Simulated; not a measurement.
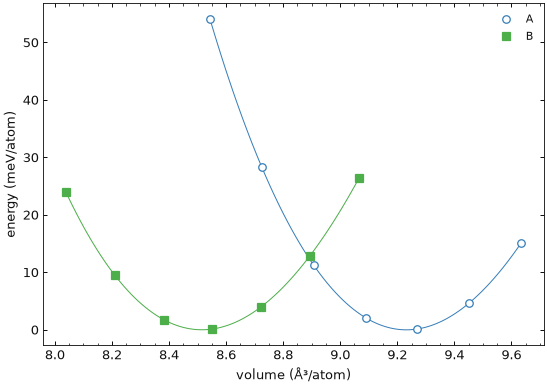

The figure compares two calculations of the energy against volume, each curve from its own zero. The first is for TiB₂, space group P6/mmm (No. 191).

The cell holds 3 atoms.

How it was computed, with an electronic-structure code: plane-wave DFT, no spin polarisation; energies at scaled volumes of the given cell, shape and fractions fixed, counted from the fit's minimum, third-order Birch-Murnaghan fit. Level: r2SCAN.

```csv
setting,value
k mesh,10×10×8
occupations,Fermi–Dirac
smearing width,0.05 eV
potentials,built-in PAW
wave cutoff,500 eV
density cutoff,2000 eV
```

In the second, Ti is replaced by Nb on all its sites, which gives NbB₂ in the same structure.

### Which of A and B is the second calculation, and what did the change do?

A. The equilibrium volume rises from 8.52 to 9.23 Å³/atom (+8.3 %) and the bulk modulus rises from 263 to 297 GPa (+13 %).

For both, limits of the calculation: the atomic fractions, and in a volume scan the shape, are frozen while scaling, which makes layered, chain and framework solids too stiff.

V0 and the bulk modulus come from third-order Birch–Murnaghan fits.

Run times: of two timed runs behind this (r2SCAN equation of state; inputs of 3 atoms), the shorter needed 12 s of wall time and the longer 17 s, on 2 threads of Arm Neoverse V1 or Arm Neoverse V2. The hosts were shared with other jobs. The program was a development build.
